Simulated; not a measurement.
ZrS: several calculations on one system

### Vibrations

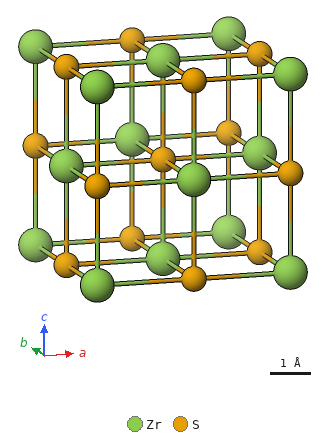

Phonons of solid ZrS, at the zone centre. Style: ball-and-stick. Shown: the conventional cell (4 times the calculation's cell), slightly off an axis. Lengths and directions refer to the drawn axes.

Computed with DFT LDA, scalar-relativistic, plane waves, PAW.

The input:
```yaml
crystal:
  lattice:
    - [0.0, 2.5682488105, 2.5682488105]
    - [2.5682488105, 0.0, 2.5682488105]
    - [2.5682488105, 2.5682488105, 0.0]
  atoms:
    - { symbol: Zr, position: [0.0, 0.0, 0.0] }
    - { symbol: S, position: [0.5, 0.5, 0.5] }
basis:
  ecutwfc: 420
kpoints:
  mp_grid: { grid: [14, 14, 14] }
hamiltonian:
  xc: lda
scf:
  occupations: { method: fermi_dirac, width: 0.15 }
output:
  eigenvalues: true
phonons:
  method: dfpt
  eigenvectors: true
```

Command:
```bash
dft run input.yaml --threads 1 --pin off --max-ram 3072MiB --backend cpu --events-out ev --progress --plain --runs-dir out
```

The frequencies depend somewhat on the k-mesh and the smearing.

### Give the spectrum at this point.

The calculation's cell holds 2 atoms, so there are 3 optical modes, in 1 level. The optical modes span T₁u. No level is unstable.

```
level  symmetry  frequency (cm⁻¹)         activity
    1       T₁u               271  infrared-active
```

In this calculation the crystal has no gap, so free carriers would screen its infrared response.

The displacement patterns (one member of each degenerate set):

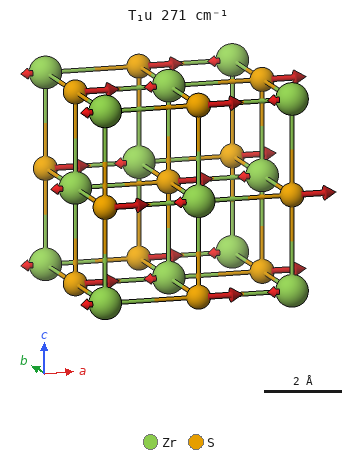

### One mode

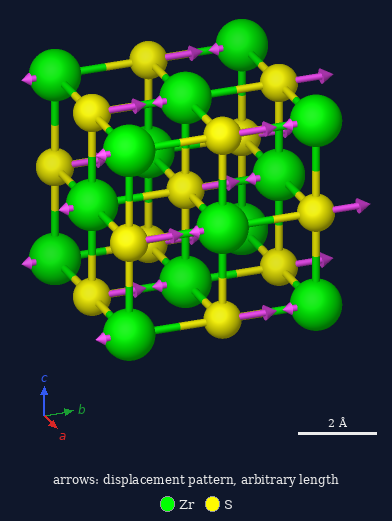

One vibrational mode of solid ZrS at the zone centre. Displacements are drawn as pink arrows; their common scale and sign are arbitrary. Style: ball-and-stick. Shown: the conventional cell (4 times the calculation's cell), from a free direction. Lengths and directions refer to the drawn axes.

These are results of DFT PBEsol, scalar-relativistic, plane waves, PAW, not measurements.

The input:
```yaml
crystal:
  lattice:
    - [0.0, 2.5845856158, 2.5845856158]
    - [2.5845856158, 0.0, 2.5845856158]
    - [2.5845856158, 2.5845856158, 0.0]
  atoms:
    - { symbol: Zr, position: [0.0, 0.0, 0.0] }
    - { symbol: S, position: [0.5, 0.5, 0.5] }
basis:
  ecutwfc: 420
kpoints:
  mp_grid: { grid: [14, 14, 14] }
hamiltonian:
  xc: pbesol
scf:
  occupations: { method: fermi_dirac, width: 0.15 }
output:
  eigenvalues: true
phonons:
  method: dfpt
  eigenvectors: true
```

Launched with:
```bash
dft run input.yaml --threads 1 --pin off --max-ram 3072MiB --backend cpu --events-out ev --progress --plain --runs-dir out
```

The frequencies depend somewhat on the k-mesh and the smearing.

Q: Give the symmetry, activity and frequency of this mode.

A: This is the T₁u mode (triply degenerate; one member of the set is drawn) at 261 cm⁻¹, the only optical level, infrared-active by symmetry. The S sublattice moves against the Zr sublattice, along b; it stretches short S–Zr bonds (2.58 Å); the kinetic energy is shared as S 74 %, Zr 26 %. In this calculation the crystal has no gap, so free carriers would screen its infrared response.

### One mode

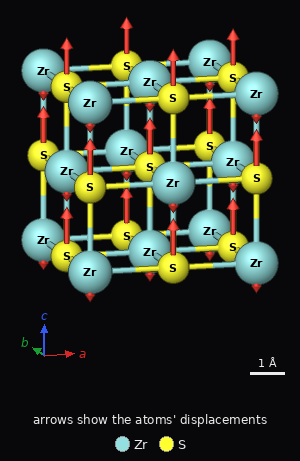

One vibrational mode of a crystal of ZrS at the zone centre. The red arrows are the displacements of the atoms (eigenvector over the root of the mass), of arbitrary overall length and sign. A ball-and-stick model of the conventional cell (4 times the calculation's cell), seen slightly off an axis. Lengths and directions refer to the drawn axes.

Computed with DFT r2SCAN, scalar-relativistic, plane waves, PAW.

The input:
```yaml
crystal:
  lattice:
    - [0.0, 2.613914616, 2.613914616]
    - [2.613914616, 0.0, 2.613914616]
    - [2.613914616, 2.613914616, 0.0]
  atoms:
    - { symbol: Zr, position: [0.0, 0.0, 0.0] }
    - { symbol: S, position: [0.5, 0.5, 0.5] }
basis:
  ecutwfc: 500
kpoints:
  mp_grid: { grid: [14, 14, 14] }
hamiltonian:
  xc: r2scan
scf:
  occupations: { method: fermi_dirac, width: 0.15 }
output:
  eigenvalues: true
phonons:
  method: dfpt
  eigenvectors: true
```

Command:
```bash
dft run input.yaml --threads 1 --pin off --max-ram 3072MiB --backend cpu --events-out ev --progress --plain --runs-dir out
```

The frequencies depend somewhat on the k-mesh and the smearing.

What mode is this, and where does it lie in the spectrum?

Answer. This is the T₁u mode (triply degenerate; one member of the set is drawn) at 243 cm⁻¹, the only optical level, infrared-active by symmetry. The S sublattice moves against the Zr sublattice, along c; it stretches short S–Zr bonds (2.61 Å); the kinetic energy is shared as S 74 %, Zr 26 %. In this calculation the crystal has no gap, so free carriers would screen its infrared response.

Wall-clock times: LDA phonon run, 16 s; PBEsol phonon run, 18 s; r2SCAN phonon run, 67 s. They ran on one thread of Intel Xeon 6975P-C (Granite Rapids). This isn't a like-for-like benchmark. The hosts were shared, so the times are rough. The program was a development build.
